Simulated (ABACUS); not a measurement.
**Electronic-structure run, with input and output: Ge**

System: Ge (Fd-3m, 2 atoms in the cell).
Method: Kohn-Sham DFT of a periodic cell, HCTH407, GBRV ultrasoft 1.5 PBE, no spin polarisation (ABACUS 3.10.1).

The structure derives from an entry of the Crystallography Open Database. It belongs to a series of runs on one base structure; here: bands on the converged density.

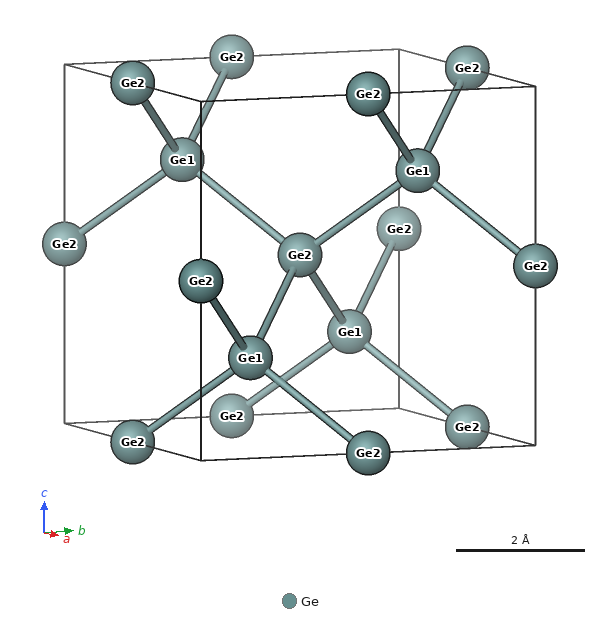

Figure 1. The structure (ball-and-stick view of the cell 4 times as large as that of the calculation, set on its symmetry axes, seen slightly off an axis; atoms are numbered from 1 in the order of the input). Near neighbours in the crystal (not all of them lie inside the picture): Ge has 4 Ge at 2.45 Å.

**Key numbers**

```tsv
quantity	value
outcome	converged
space group (tolerance 0.01 Å)	Fd-3m (227)
electrons treated	28
Fermi energy of the self-consistent step	8.475 eV
gap on the band path	0.15 eV
hardware	4 threads of Intel Xeon @ 2.50GHz (Skylake/Cascade Lake), 16 GiB of memory available, shared host
wall time	12 s (CPU time 49 s)
peak memory	0.68 GiB
```

**Input file**
```
INPUT_PARAMETERS
suffix              Ge
calculation         nscf
basis_type          pw
pseudo_dir          ./
symmetry            -1
dft_functional      GGA_XC_HCTH_407
ecutwfc             40.0
pseudo_rcut         10
nspin               1
nbands              24
ks_solver           dav
smearing_method     fd
smearing_sigma      0.00367493
scf_thr             1e-08
scf_nmax            100
mixing_type         broyden
mixing_beta         0.7
ecutrho             320.0
init_chg            file
pw_diag_thr         1e-07
out_band            1
kpar                4
```

**File STRU**
```
ATOMIC_SPECIES
Ge 72.6300 ge_pbe_v1.4.uspp.F.UPF

LATTICE_CONSTANT
7.5601949712

LATTICE_VECTORS
0.0000000000 0.7071067812 0.7071067812
0.7071067812 0.0000000000 0.7071067812
0.7071067812 0.7071067812 0.0000000000

ATOMIC_POSITIONS
Cartesian

Ge
0.0
2
1.0606601718 1.0606601718 1.0606601718 1 1 1
0.7071067812 0.7071067812 0.7071067812 1 1 1
```

**File KPT**
```
K_POINTS
12
Line
0.00000000 0.00000000 0.00000000 10 // G
0.50000000 0.00000000 0.50000000 10 // X
0.50000000 0.25000000 0.75000000 10 // W
0.37500000 0.37500000 0.75000000 10 // K
0.00000000 0.00000000 0.00000000 10 // G
0.50000000 0.50000000 0.50000000 10 // L
0.62500000 0.25000000 0.62500000 10 // U
0.50000000 0.25000000 0.75000000 10 // W
0.50000000 0.50000000 0.50000000 10 // L
0.37500000 0.37500000 0.75000000 1 // K
0.62500000 0.25000000 0.62500000 10 // U
0.50000000 0.00000000 0.50000000 1 // X
```

Command:
```bash
OMP_NUM_THREADS=1 mpirun -np 4 abacus > log
```

**Output**
```
ABACUS v3.10.1

               Atomic-orbital Based Ab-initio Computation at UStc

 ------------------------------------------------------------------------------------

 READING GENERAL INFORMATION
                           global_out_dir = OUT.Ge/
                           global_in_card = INPUT
                               pseudo_dir = ./
                              orbital_dir =
                                    DSIZE = 4
                                    GSIZE = 1

 READING UNITCELL INFORMATION
                                    ntype = 1
                  lattice constant (Bohr) = 7.56019
              lattice constant (Angstrom) = 4.00068

 READING ATOM TYPE 1
                               atom label = Ge
                      L=0, number of zeta = 1
                      L=1, number of zeta = 1
                      L=2, number of zeta = 1
             number of atom for this type = 2

                        TOTAL ATOM NUMBER = 2
CARTESIAN COORDINATES ( UNIT =       7.560194971200 Bohr ).
    atom                   x                   y                   z     mag                  vx                  vy                  vz
tauc_Ge1            1.0606601718        1.0606601718        1.0606601718  0.0000        0.0000000000        0.0000000000        0.0000000000
tauc_Ge2            0.7071067812        0.7071067812        0.7071067812  0.0000        0.0000000000        0.0000000000        0.0000000000

                          Volume (Bohr^3) = 305.551
                             Volume (A^3) = 45.278

 Lattice vectors: (Cartesian coordinate: in unit of a_0)
                   +0           +0.707107           +0.707107
            +0.707107                  +0           +0.707107
            +0.707107           +0.707107                  +0
 Reciprocal vectors: (Cartesian coordinate: in unit of 2 pi/a_0)
            -0.707107           +0.707107           +0.707107
            +0.707107           -0.707107           +0.707107
            +0.707107           +0.707107           -0.707107
 The esolver type has been set to : ksdft_pw

                PAO radial cut off (Bohr) = 10

 Read in pseudopotential file is ge_pbe_v1.4.uspp.F.UPF
                     pseudopotential type = US
          exchange-correlation functional = PBE
                 nonlocal core correction = 1
                        valence electrons = 14
                                     lmax = 2
                           number of zeta = 3
                     number of projectors = 6
                           L of projector = 0
                           L of projector = 0
                           L of projector = 1
                           L of projector = 1
                           L of projector = 2
                           L of projector = 2
 XC functional updated to : GGA_XC_HCTH_407
          exchange-correlation functional = GGA_XC_HCTH_407
     initial pseudo atomic orbital number = 18

 SETUP THE ELECTRONS NUMBER
            electron number of element Ge = 14
      total electron number of element Ge = 28
            AUTOSET number of electrons:  = 28
                           occupied bands = 14
                                   NBANDS = 24
                                   NLOCAL = 18

%%%%%%%%%%%%%%%%%%%%%%%%%%%%%%%%%%%%%%%%%%%%%%%%%%%%%%%%%%%%%%%%%%%%%%%%%%%%%%%%%%%%%%%%%%%%%%%%%%%%%%%%%%
 Warning: the number of valence electrons in pseudopotential > 4 for Ge: [Ar] 3d10 4s2 4p2
 Pseudopotentials with additional electrons can yield (more) accurate outcomes, but may be less efficient.
 If you're confident that your chosen pseudopotential is appropriate, you can safely ignore this warning.
%%%%%%%%%%%%%%%%%%%%%%%%%%%%%%%%%%%%%%%%%%%%%%%%%%%%%%%%%%%%%%%%%%%%%%%%%%%%%%%%%%%%%%%%%%%%%%%%%%%%%%%%%%

 SETUP THE PLANE WAVE BASIS
 energy cutoff for charge/potential (unit:Ry) = 160
            fft grid for charge/potential = [ 32, 32, 32 ]
                        fft grid division = [ 1, 1, 1 ]
        big fft grid for charge/potential = [ 45, 45, 45 ]
                                     nbxx = 91125
                                     nrxx = 32768

 SETUP PLANE WAVES FOR CHARGE/POTENTIAL
                    number of plane waves = 10417
                         number of sticks = 637

 PARALLEL PW FOR CHARGE/POTENTIAL
     PROC   COLUMNS(POT)             PW
        1            637          10417
 --------------- sum -------------------
        1            637          10417
                            number of |g| = 156
                                  max |g| = 230
                                  min |g| = 0

 energy cutoff for dense charge/potential (unit:Ry) = 320
      fft grid for dense charge/potential = [ 45, 45, 45 ]
                                     nrxx = 91125

 SETUP PLANE WAVES FOR dense CHARGE/POTENTIAL
                    number of plane waves = 29603
                         number of sticks = 1261

 PARALLEL PW FOR dense CHARGE/POTENTIAL
     PROC   COLUMNS(POT)             PW
        1           1261          29603
 --------------- sum -------------------
        1           1261          29603
                            number of |g| = 311
                                  max |g| = 461.5
                                  min |g| = 0

----------- Double Check Mixing Parameters Begin ------------
mixing_type: broyden
mixing_beta: 0.7
mixing_gg0: 1
mixing_gg0_min: 0.1
mixing_ndim: 8
----------- Double Check Mixing Parameters End ------------

 SETUP K-POINTS
                                    nspin = 1
                                   nkstot = 102
K-POINTS DIRECT COORDINATES
 KPOINTS    DIRECT_X    DIRECT_Y    DIRECT_Z  WEIGHT
       1  0.00000000  0.00000000  0.00000000  1.0000
       2  0.05000000  0.00000000  0.05000000  1.0000
       3  0.10000000  0.00000000  0.10000000  1.0000
       4  0.15000000  0.00000000  0.15000000  1.0000
       5  0.20000000  0.00000000  0.20000000  1.0000
       6  0.25000000  0.00000000  0.25000000  1.0000
       7  0.30000000  0.00000000  0.30000000  1.0000
       8  0.35000000  0.00000000  0.35000000  1.0000
       9  0.40000000  0.00000000  0.40000000  1.0000
      10  0.45000000  0.00000000  0.45000000  1.0000
      11  0.50000000  0.00000000  0.50000000  1.0000
      12  0.50000000  0.02500000  0.52500000  1.0000
      13  0.50000000  0.05000000  0.55000000  1.0000
      14  0.50000000  0.07500000  0.57500000  1.0000
      15  0.50000000  0.10000000  0.60000000  1.0000
      16  0.50000000  0.12500000  0.62500000  1.0000
      17  0.50000000  0.15000000  0.65000000  1.0000
      18  0.50000000  0.17500000  0.67500000  1.0000
      19  0.50000000  0.20000000  0.70000000  1.0000
      20  0.50000000  0.22500000  0.72500000  1.0000
      21  0.50000000  0.25000000  0.75000000  1.0000
      22  0.48750000  0.26250000  0.75000000  1.0000
      23  0.47500000  0.27500000  0.75000000  1.0000
      24  0.46250000  0.28750000  0.75000000  1.0000
      25  0.45000000  0.30000000  0.75000000  1.0000
      26  0.43750000  0.31250000  0.75000000  1.0000
      27  0.42500000  0.32500000  0.75000000  1.0000
      28  0.41250000  0.33750000  0.75000000  1.0000
      29  0.40000000  0.35000000  0.75000000  1.0000
      30  0.38750000  0.36250000  0.75000000  1.0000
[... 72 further k points ...]

           k-point number in this process = 26
       minimum distributed K point number = 25

[... K-POINTS CARTESIAN COORDINATES: 26 rows ...]

[... K-POINTS DIRECT COORDINATES: 26 rows ...]

 SETUP PLANE WAVES FOR WAVE FUNCTIONS
     energy cutoff for wavefunc (unit:Ry) = 40
              fft grid for wave functions = [ 32, 32, 32 ]
                    number of plane waves = 1807
                         number of sticks = 199

 PARALLEL PW FOR WAVE FUNCTIONS
     PROC   COLUMNS(POT)             PW
        1            199           1807
 --------------- sum -------------------
        1            199           1807

 SETUP NONLOCAL PSEUDOPOTENTIALS IN PLANE WAVE BASIS
 Ge non-local projectors:
 projector 1 L=0
 projector 2 L=0
 projector 3 L=1
 projector 4 L=1
 projector 5 L=2
 projector 6 L=2
      TOTAL NUMBER OF NONLOCAL PROJECTORS = 36

 Init Non-Local PseudoPotential table :
 Init Non-Local-Pseudopotential done.

                                     npwx = 1316

 Make real space PAO into reciprocal space.
       max mesh points in Pseudopotential = 695
     dq(describe PAO in reciprocal space) = 0.01
                                    max q = 763

 number of pseudo atomic orbitals for Ge is 3
WARNING: norm of atomic wavefunction # 3 of atomic type Ge is 0.999782, renormalized

 -------------------------------------------
 NONSELF-CONSISTENT
 -------------------------------------------
                                 init_chg = file
 try to read charge from file
 Read in the charge density: OUT.Ge//Ge-CHARGE-DENSITY.restart

 PW ALGORITHM --------------- ION=   1  ELEC=   1--------------------------------
 k(1/102) Iter steps (avg)=9 threshold=1e-07
 k(2/102) Iter steps (avg)=9 threshold=1e-07
 k(3/102) Iter steps (avg)=9 threshold=1e-07
 k(4/102) Iter steps (avg)=9 threshold=1e-07
 k(5/102) Iter steps (avg)=9 threshold=1e-07
 k(6/102) Iter steps (avg)=10 threshold=1e-07
 k(7/102) Iter steps (avg)=11 threshold=1e-07
 k(8/102) Iter steps (avg)=12 threshold=1e-07
 k(9/102) Iter steps (avg)=12 threshold=1e-07
 k(10/102) Iter steps (avg)=11 threshold=1e-07
 k(11/102) Iter steps (avg)=10 threshold=1e-07
 k(12/102) Iter steps (avg)=11 threshold=1e-07
 k(13/102) Iter steps (avg)=10 threshold=1e-07
 k(14/102) Iter steps (avg)=11 threshold=1e-07
 k(15/102) Iter steps (avg)=12 threshold=1e-07
 k(16/102) Iter steps (avg)=12 threshold=1e-07
 k(17/102) Iter steps (avg)=14 threshold=1e-07
 k(18/102) Iter steps (avg)=13 threshold=1e-07
 k(19/102) Iter steps (avg)=14 threshold=1e-07
 k(20/102) Iter steps (avg)=15 threshold=1e-07
 k(21/102) Iter steps (avg)=13 threshold=1e-07
 k(22/102) Iter steps (avg)=15 threshold=1e-07
 k(23/102) Iter steps (avg)=12 threshold=1e-07
 k(24/102) Iter steps (avg)=12 threshold=1e-07
 k(25/102) Iter steps (avg)=11 threshold=1e-07
 k(26/102) Iter steps (avg)=12 threshold=1e-07
[... levels at 26 k points of this process ...]

 Density error is 0.00000000000
                          Error Threshold = 1.00000000000e-07
----------------------------------------------------------
     Energy           Rydberg                 eV
----------------------------------------------------------
 E_KohnSham     -431.8471982284      -5875.5825612421
 E_KS(sigma->0) -431.8470612662      -5875.5806977757
 E_Harris       -431.8471982284      -5875.5825612421
 E_band         -23.7114265466       -322.6105087418
 E_one_elec     -279.8116424310      -3807.0327038006
 E_Hartree      166.9831390006       2271.9221603340
 E_xc           -121.5176626774      -1653.3326200553
 E_Ewald        -197.5007581961      -2687.1356707874
 E_entropy(-TS) -0.0002739244        -0.0037269329
 E_descf        0.0000000000         0.0000000000
 E_exx          0.0000000000         0.0000000000
 E_Fermi        0.6234297844         8.4821973709
----------------------------------------------------------

 charge density convergence is achieved
 final etot is -5875.5825612 eV
 EFERMI = 8.4821973709 eV

 STATE ENERGY(eV) AND OCCUPATIONS    NSPIN == 1
 1/26 kpoint (Cartesian) = 0.0000 0.0000 0.0000 (1291 pws)
       1       -17.3720      0.0196078
       2       -17.3720      0.0196078
       3       -17.3720      0.0196078
       4       -17.3444      0.0196078
       5       -17.3444      0.0196078
       6       -17.1435      0.0196078
       7       -17.1435      0.0196078
       8       -17.1435      0.0196078
       9       -17.1378      0.0196078
      10       -17.1378      0.0196078
      11       -4.29159      0.0196078
      12        8.36908      0.0177591
      13        8.36908      0.0177591
      14        8.36908      0.0177591
      15        8.51475     0.00672028
      16        11.0195    1.79433e-24
      17        11.0195    1.79433e-24
      18        11.0195    1.79433e-24
      19        15.6172    2.08256e-64
      20        17.8834    4.31374e-84
      21        17.8834    4.31374e-84
      22        19.6540        0.00000
      23        19.6540        0.00000
      24        19.6540        0.00000

 2/26 kpoint (Cartesian) = 0.0000 0.070711 0.0000 (1307 pws)
       1       -17.3744      0.0196078
       2       -17.3729      0.0196078
       3       -17.3729      0.0196078
       4       -17.3430      0.0196078
       5       -17.3395      0.0196078
       6       -17.1538      0.0196078
       7       -17.1421      0.0196078
       8       -17.1421      0.0196078
       9       -17.1390      0.0196078
      10       -17.1303      0.0196078
      11       -4.25124      0.0196078
      12        7.47040      0.0196078
      13        8.18679      0.0195547
      14        8.18679      0.0195547
      15        9.39853    2.15421e-10
      16        10.9131    1.50542e-23
      17        11.2543    1.63786e-26
      18        11.2543    1.63786e-26
      19        15.8163    3.88639e-66
      20        17.3514    1.80089e-79
      21        17.9259    1.84105e-84
      22        19.7367        0.00000
      23        19.7367        0.00000
      24        20.0858        0.00000

 3/26 kpoint (Cartesian) = 0.0000 0.14142 0.0000 (1299 pws)
       1       -17.3786      0.0196078
       2       -17.3756      0.0196078
       3       -17.3756      0.0196078
       4       -17.3391      0.0196078
       5       -17.3281      0.0196078
       6       -17.1691      0.0196078
       7       -17.1426      0.0196078
       8       -17.1382      0.0196078
       9       -17.1382      0.0196078
      10       -17.1236      0.0196078
      11       -4.13038      0.0196078
      12        6.50647      0.0196078
      13        7.76993      0.0196078
      14        7.76993      0.0196078
      15        10.2936    3.61817e-18
      16        10.6443    3.25483e-21
      17        11.8278    1.71075e-31
      18        11.8278    1.71075e-31
      19        16.3615    7.13837e-71
      20        16.4620    9.57241e-72
      21        18.0537    1.42990e-85
      22        19.9854        0.00000
      23        19.9854        0.00000
      24        20.7340        0.00000

 4/26 kpoint (Cartesian) = 0.0000 0.21213 0.0000 (1307 pws)
       1       -17.3813      0.0196078
       2       -17.3796      0.0196078
       3       -17.3796      0.0196078
       4       -17.3326      0.0196078
       5       -17.3134      0.0196078
       6       -17.1866      0.0196078
       7       -17.1485      0.0196078
       8       -17.1323      0.0196078
       9       -17.1323      0.0196078
      10       -17.1201      0.0196078
      11       -3.92963      0.0196078
      12        5.55330      0.0196078
      13        7.28657      0.0196078
      14        7.28657      0.0196078
      15        10.3068    2.77865e-18
      16        11.0326    1.38132e-24
      17        12.5690    6.23037e-38
      18        12.5690    6.23037e-38
      19        15.7311    2.13630e-65
      20        17.1533    9.47388e-78
      21        18.2668    2.01592e-87
      22        20.4017        0.00000
      23        20.4017        0.00000
      24        21.3226        0.00000

 5/26 kpoint (Cartesian) = 0.0000 0.28284 0.0000 (1307 pws)
       1       -17.3844      0.0196078
       2       -17.3844      0.0196078
       3       -17.3817      0.0196078
       4       -17.3238      0.0196078
       5       -17.2966      0.0196078
       6       -17.2058      0.0196078
       7       -17.1567      0.0196078
       8       -17.1251      0.0196078
       9       -17.1251      0.0196078
      10       -17.1200      0.0196078
      11       -3.65006      0.0196078
      12        4.61573      0.0196078
      13        6.81665      0.0196078
      14        6.81665      0.0196078
      15        9.97244    2.23019e-15
      16        11.4234    5.56726e-28
      17        13.3942    4.24235e-45
      18        13.3942    4.24235e-45
      19        15.4429    6.80062e-63
      20        18.1067    4.95414e-86
      21        18.5654        0.00000
      22        20.9868        0.00000
      23        20.9868        0.00000
      24        21.9251        0.00000

 6/26 kpoint (Cartesian) = 0.0000 0.35355 0.0000 (1299 pws)
       1       -17.3894      0.0196078
       2       -17.3894      0.0196078
       3       -17.3794      0.0196078
       4       -17.3129      0.0196078
       5       -17.2783      0.0196078
       6       -17.2261      0.0196078
       7       -17.1669      0.0196078
       8       -17.1233      0.0196078
       9       -17.1173      0.0196078
      10       -17.1173      0.0196078
      11       -3.29324      0.0196078
      12        3.69697      0.0196078
      13        6.39422      0.0196078
      14        6.39422      0.0196078
      15        9.68319    7.25712e-13
      16        11.3404    2.92430e-27
      17        14.2642    1.17558e-52
      18        14.2642    1.17558e-52
      19        15.7493    1.48280e-65
      20        18.9498        0.00000
      21        19.1513        0.00000
      22        21.7402        0.00000
      23        21.7402        0.00000
      24        22.6125        0.00000

[... levels at 20 further k points ...]

 --------------------------------------------
 !FINAL_ETOT_IS -5875.582561242134 eV
 --------------------------------------------

 Output bands in file: OUT.Ge/BANDS_1.dat
```
